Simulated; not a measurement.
Input structure:

```
CELL_PARAMETERS angstrom
2.42862 0.00000 0.00000
-1.21431 2.10325 0.00000
0.00000 0.00000 7.94577
ATOMIC_POSITIONS crystal
Cu 0.00000 0.00000 0.00000
Cu 0.33333 0.66667 0.25000
Cu 0.00000 0.00000 0.50000
Cu 0.66667 0.33333 0.75000
```

### What would you see if this were drawn?

The element is copper. The lattice is primitive hexagonal and the space group P6_3/mmc (No. 194). This arrangement goes by the name double hexagonal close-packed (α-La type). The cell holds four atoms. Each Cu has twelve Cu at 2.43 Å. The bonds build a three-dimensional framework.

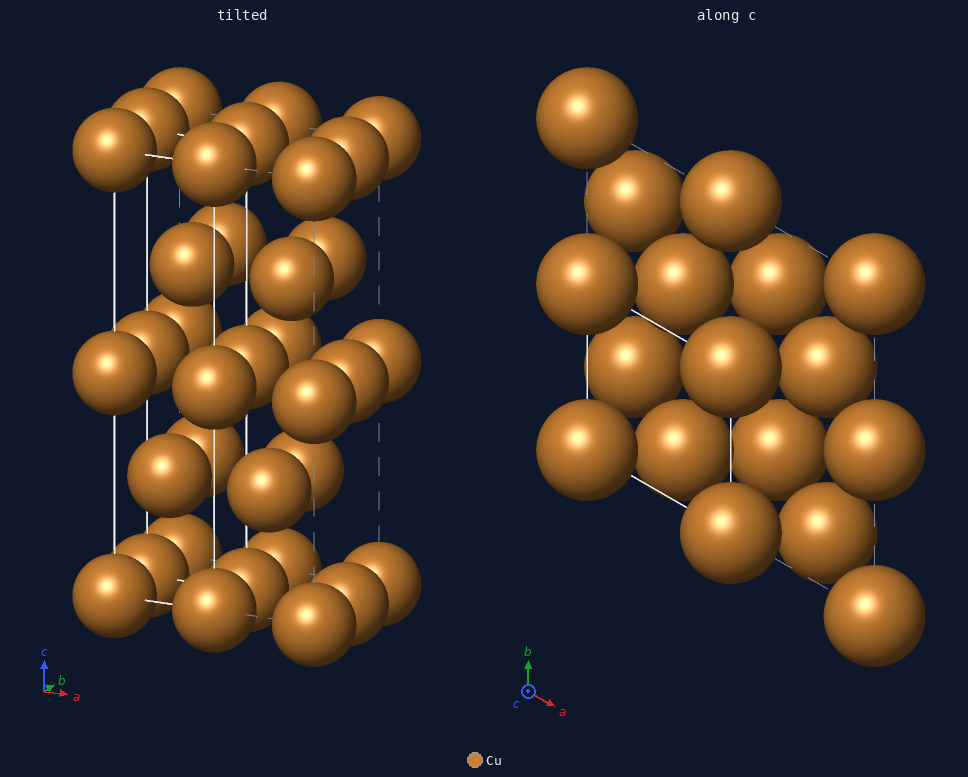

The figure gives a spheres-only picture of the atoms, viewed slightly off an axis and along the c axis. The conventional unit cell (solid box) is repeated to 2×2×1 cells.

Origin of the cell: a structure listed in the Materials Project. The cell was then strained or its atoms displaced on purpose. It was set up as input for a calculation with the program.

Timing: the PBE phonon run behind this was stopped at its time limit after 7.4 min of wall time on one thread of Intel Xeon 6975P-C (Granite Rapids), with a peak memory of 2.2 GiB. The host was shared, and the program was a development build.
